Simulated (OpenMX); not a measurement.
**Energy of MgS along an even scaling of the cell**

System: MgS (F-43m, 2 atoms in the cell).
Method: Kohn-Sham DFT of a periodic cell, PBE, OpenMX 2013 PBE set, no spin polarisation (OpenMX 3.8.5).

The 7 runs differ only in the geometry, by an even scaling of the cell at fixed fractional positions. The structure derives from a Materials Project entry.

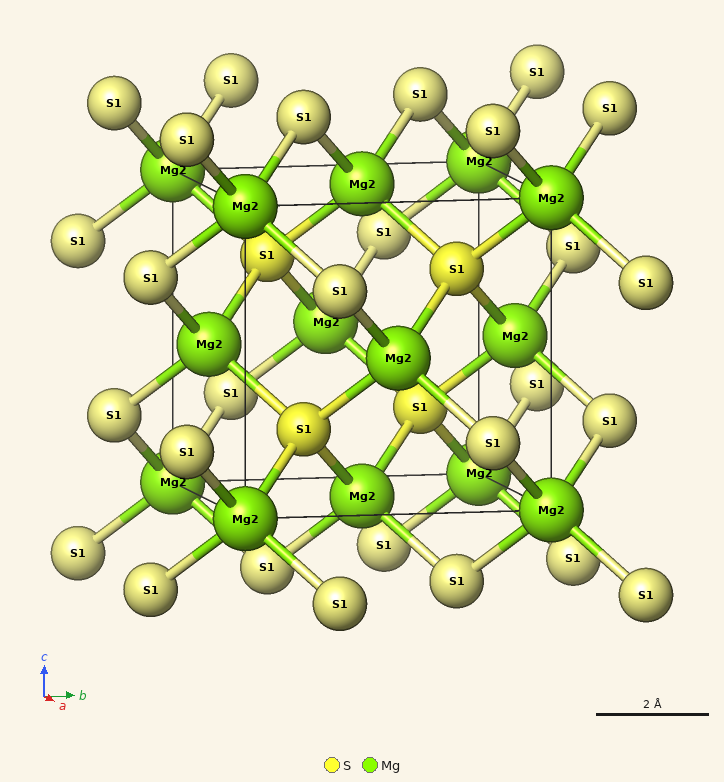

Figure 1. The structure of run 4 (ball-and-stick view of the cell 4 times as large as that of the calculation, set on its symmetry axes, seen slightly off an axis; neighbours outside the cell are drawn fainter; atoms are numbered from 1 in the order of the input).

## Input of run 4
```
System.CurrrentDirectory             ./
System.Name                          MgS
DATA.PATH                            ./DFT_DATA13
level.of.stdout                      1
level.of.fileout                     0
Species.Number                       2
<Definition.of.Atomic.Species
  S   S7.0-s2p2d1f1          S_PBE13
  Mg  Mg7.0-s3p2d1           Mg_PBE13
Definition.of.Atomic.Species>

Atoms.Number                         2
Atoms.SpeciesAndCoordinates.Unit     FRAC
<Atoms.SpeciesAndCoordinates
    1  S     0.2500000000    0.2500000000    0.2500000000   3.000  3.000
    2  Mg    0.0000000000    0.0000000000    0.0000000000   4.000  4.000
Atoms.SpeciesAndCoordinates>

Atoms.UnitVectors.Unit               Ang
<Atoms.UnitVectors
     0.0000000000    2.8331200468    2.8331200468
     2.8331200468    0.0000000000    2.8331200468
     2.8331200468    2.8331200468    0.0000000000
Atoms.UnitVectors>

scf.XcType                           GGA-PBE
scf.SpinPolarization                 off
scf.ElectronicTemperature            580.226
scf.energycutoff                     260.0
scf.maxIter                          100
scf.EigenvalueSolver                 band
scf.Kgrid                            9 9 9
scf.Mixing.Type                      rmm-diisk
scf.Init.Mixing.Weight               0.05
scf.Min.Mixing.Weight                0.001
scf.Max.Mixing.Weight                0.3
scf.Mixing.History                   25
scf.Mixing.StartPulay                8
scf.criterion                        1.0e-8
scf.stress.tensor                    on
MD.Type                              nomd
```

Command:
```bash
openmx MgS.dat -nt 1 > MgS.std
```

Run 3 has the same physical settings and fractional positions; its lattice vectors (Å) are:
```
   0.000000    2.814105    2.814105
   2.814105    0.000000    2.814105
   2.814105    2.814105    0.000000
```

## Results, with one run withheld

```tsv
run	volume per atom (Å³)	free energy per atom, from the lowest run given (meV)	gap on the mesh (eV)
1	21.376	44.67	3.92
2	21.831	28.00	3.80
3	22.285	?	?
4	22.740	7.12	3.57
5	23.195	2.04	3.46
6	23.650	0.00	3.35
7	24.105	0.96	3.25
```

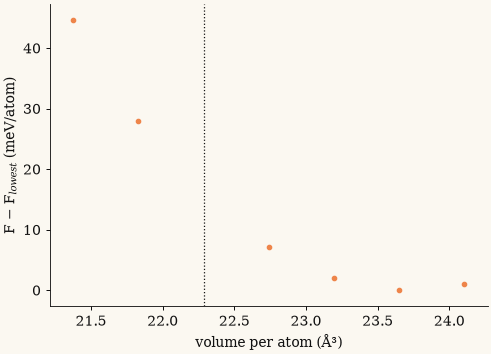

Figure 2. Free energy per atom of the runs given; the dotted line marks run 3.

Fit the runs given and predict run 3.

A cubic polynomial in V^(−2/3) (the Birch–Murnaghan form), fitted to the 6 runs given, misses them by at most 0.06 meV per atom. With x = V^(−2/3) − 0.12443 Å⁻², it reads F = 6.4766 + 3887.7 x + 5.8616e+05 x² + 4.689e+05 x³ (meV per atom). At run 3 it gives 15.66 meV per atom, and the run itself gives 15.54. The fit has its minimum at 23.729 Å³ per atom, where V d²F/dV² gives 51.2 GPa: the bulk modulus at this level, since symmetry fixes the shape and the positions. The gap on the mesh goes, without turning, from 3.92 eV in run 1 to 3.25 eV in run 7; run 3 has 3.68 eV. These are gaps of this functional on this mesh, which can miss the band edges; they aren't the measured gap.

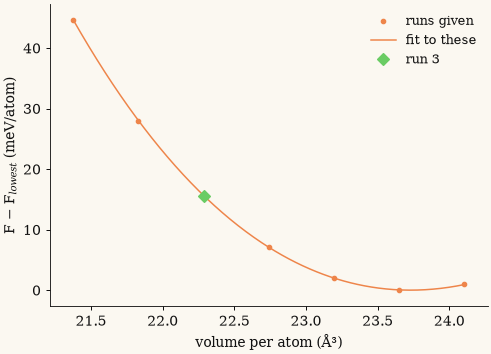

Figure 3. The fit and the withheld run.

## Some lines of the output (run 3)
```
[...]
  Cell_Volume =    300.778999268483 (Bohr^3)
        Total energy (Hartree) at MD = 1
   kloop=0
   kloop=1
   kloop=364
```

Notes: With a small basis of atomic orbitals these values can differ much from converged plane-wave results.

Cost: 7 timed runs behind this (PBE single point; inputs of 2 atoms) took 73 s to 1.9 min of wall time each (median 90 s), on one thread of Intel Xeon Platinum 8375C (Ice Lake). The hosts were shared with other jobs.
